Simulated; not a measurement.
# Energy of W₃N₄ along a shift of atoms along one path

System: W₃N₄ (P4mm, 7 atoms in the cell).
Method: DFT PBE, scalar-relativistic, plane waves, PAW, no spin polarisation.

The 6 runs differ only in the geometry, by a shift of atoms along one path in a fixed cell. The shift s is measured from run 4: N4 moves along the Cartesian direction (0.00, 0.00, 1.00). The structure derives from an entry of the Crystallography Open Database.

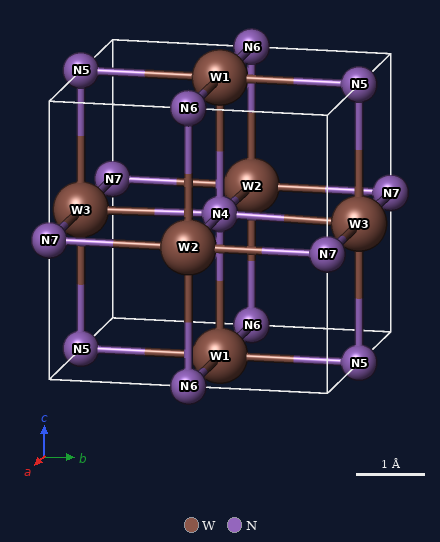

Figure 1. The structure of run 4 (ball-and-stick view of the cell of the calculation, seen slightly off an axis; atoms are numbered from 1 in the order of the input). An atom can appear more than once, as a periodic image.

**Input of run 4**
```yaml
crystal:
  lattice:
    - [4.2161367386, 0.0, 0.0]
    - [0.0, 4.2161367386, 0.0]
    - [0.0, 0.0, 4.2161367386]
  atoms:
    - { symbol: W, position: [0.5, 0.5, 0.0] }
    - { symbol: W, position: [0.0, 0.5, 0.5] }
    - { symbol: W, position: [0.5, 0.0, 0.5] }
    - { symbol: "N", position: [0.5, 0.5, 0.5094873583] }
    - { symbol: "N", position: [0.5, 0.0, 0.0] }
    - { symbol: "N", position: [0.0, 0.5, 0.0] }
    - { symbol: "N", position: [0.0, 0.0, 0.5] }
basis:
  ecutwfc: 420
kpoints:
  mp_grid: { grid: [10, 10, 10] }
hamiltonian:
  xc: pbe
scf:
  occupations: { method: gaussian, width: 0.15 }
output:
  forces: true
  stress: true
  eigenvalues: true
```

Command:
```bash
dft run input.yaml --threads 2 --pin off --max-ram 5120MiB --backend cpu --events-out ev --progress --plain --runs-dir out
```

Run 3 differs from it as follows:
```diff
-    - { symbol: "N", position: [0.5, 0.5, 0.5094873583] }
+    - { symbol: "N", position: [0.5, 0.5, 0.5071155187] }
```

**Results, with one run withheld**

| run | shift s of N4 (Å) | free energy per atom, from the lowest run given (meV) | pressure (GPa) | force along the path (eV/Å) |
| --- | --- | --- | --- | --- |
| 1 | −0.1400 | 2.34 | 0.40 | 0.451 |
| 2 | −0.1000 | 0.49 | 0.03 | 0.215 |
| 3 | −0.0100 | ? | ? | ? |
| 4 | 0.0000 | 0.00 | −0.08 | −0.133 |
| 5 | 0.0400 | 1.25 | 0.19 | −0.317 |
| 6 | 0.0500 | 1.74 | 0.29 | −0.379 |

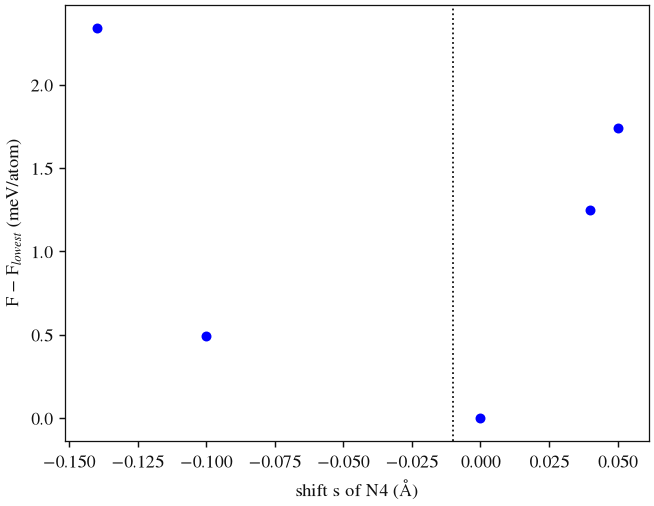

Figure 2. Free energy per atom of the runs given; the dotted line marks run 3.

What should run 3 give?

A cubic polynomial in the coordinate, fitted to the 5 runs given, misses them by at most 0.03 meV per atom. With x = s + 0.0300, it reads F = −0.4398 + 6.3565 x + 270.44 x² − 154.2 x³ (meV per atom). At run 3 it gives −0.21 meV per atom, and the run itself gives −0.16. The slope of the fit gives a force −dF/ds of −0.119 eV/Å along the path (summed over the atoms that move), and the printed forces give −0.097 eV/Å. The fit has its minimum at s = −0.0416 Å.

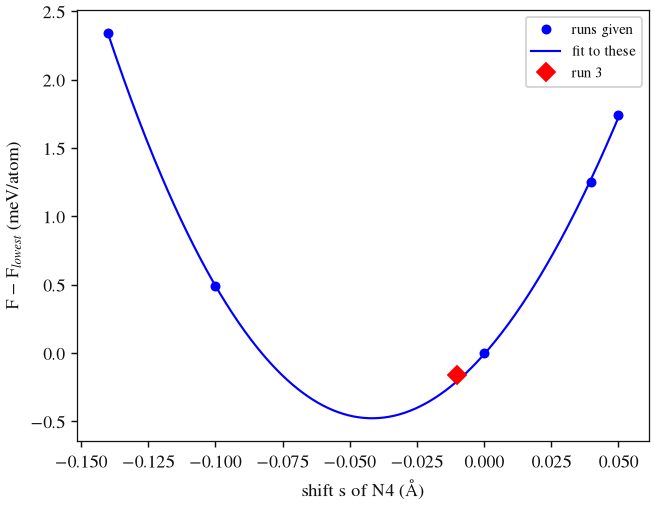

Figure 3. The fit and the withheld run.

**Output, shortened to warnings, some set-up lines, iterations and results (run 3)**
```
Basis set: ecut = 420 eV, 1419 PW (Γ), exchange–correlation on 60×60×60 points (8 copies of the dense FFT grid, shifted against one another)
Symmetry: 8 space group operations
k-points: 126 of 1000 (time reversal used)
Initial density: superposition of atomic densities (neutral atoms: chi_scale 0, normalization atom), corrected by the library's trained network
[...]
SCF iter   1: F=—  HF=-32690.848737 eV  |F-HF|=—  |Δ(HF+E_count)|=         —  Δρ=7.01e-3  dr2=3.06e-2  ethr=1.77e-3  ⟨swp⟩=6.2  Hψ=19808  notcnv=0
SCF iter   2: F=—  HF=-32690.843123 eV  |F-HF|=—  |Δ(HF+E_count)|=   5.61e-3  Δρ=2.57e-3  dr2=2.65e-3  ethr=4.93e-5  ⟨swp⟩=2.8  Hψ=10435  notcnv=0  defer=2
SCF iter   3: F=—  HF=-32690.842108 eV  |F-HF|=—  |Δ(HF+E_count)|=   1.01e-3  Δρ=5.81e-4  dr2=2.43e-4  ethr=4.27e-6  ⟨swp⟩=2.0  Hψ=8601  notcnv=0  defer=2
SCF iter   4: F=—  HF=-32690.842064 eV  |F-HF|=—  |Δ(HF+E_count)|=   4.37e-5  Δρ=2.65e-4  dr2=5.94e-5  ethr=3.91e-7  ⟨swp⟩=2.0  Hψ=6988  notcnv=0  defer=2
SCF iter   5: F=—  HF=-32690.842640 eV  |F-HF|=—  |Δ(HF+E_count)|=   5.75e-4  Δρ=4.35e-5  dr2=1.27e-6  ethr=9.59e-8  ⟨swp⟩=2.0  Hψ=6805  notcnv=0  defer=2
SCF iter   6: F=-32690.842640 eV  HF=-32690.842640 eV  |F-HF|=2.39e-9  |Δ(HF+E_count)|=   4.21e-8  Δρ=6.99e-6  dr2=1.94e-8  ethr=1.61e-10  ⟨swp⟩=8.6  Hψ=25363  notcnv=0
SCF 1 converged in 6 iterations: F = -32690.842640 eV  dr2 = 1.94e-8
SCF converged after 6 iterations
Free energy (F): -32690.842640 eV
Harris-Foulkes:  -32690.842640 eV  (|F-HF|=2.39e-9)
Internal energy: -32690.809914 eV  (E = F + TS)
E sigma→0 (E₀):  -32690.826277 eV
Entropy (-TS):   -0.032726 eV (-4.675 meV/atom)
Fermi energy:    18.810770 eV
--- Per-component energies (eV) ---
  E_band       = -296.475152
  E_kinetic    = 1877.771017
  E_local      = -2976.727717  (includes V_loc(G=0)·N_el)
  E_nonlocal   = 181.368802
  E_hartree    = 1046.778138
  E_xc         = -1041.135802
  E_vxc        = -1022.051438  (∫ρ·V_xc dr)
  E_paw        = -26195.614342  (= ΣΔE_a)
  E_vpaw       = -450.390726  (= ΣTr[D̂ρ^β])
  E_aug_tail   = 0.000320  (compensation charges beyond the density's cutoff)
  E_ewald      = -5583.250329
  E_smearing   = -0.032726  (= −TS)
  E_closure    = 0.000000  (closes the sum)
  Σ components = -32690.842640   (vs F -32690.842640, Δ=0.00e0)
--- Forces (eV/Å), atoms counted from 1 ---
  atom   1  W      0.00000000     0.00000000     0.51635438
  atom   2  W      0.00000000     0.00000000    -0.21220698
  atom   3  W      0.00000000     0.00000000    -0.21220698
  atom   4  N     -0.00000000     0.00000000    -0.09651208
  atom   5  N     -0.00000000     0.00000000    -0.00347079
  atom   6  N      0.00000000     0.00000000    -0.00347079
  atom   7  N      0.00000000     0.00000000     0.01151525
  max |Σ_I F_I| component: 2.01e-6 eV/Å
--- Stress (GPa, compression-positive) ---
       -0.218659       0.000000       0.000000
        0.000000      -0.218659       0.000000
        0.000000       0.000000       0.069393
  P = ⅓ Tr σ = -0.1226 GPa (-1.226 kbar)
```

Notes: Spin–orbit coupling is left out, which matters for W.

Cost: 6 timed runs behind this (PBE single point; inputs of 7 atoms) took 6.6 to 7.6 s of wall time each (median 7.2 s), on 2 threads of Intel Xeon 6975P-C (Granite Rapids). The hosts were shared, so the times are rough. The program was a development build.
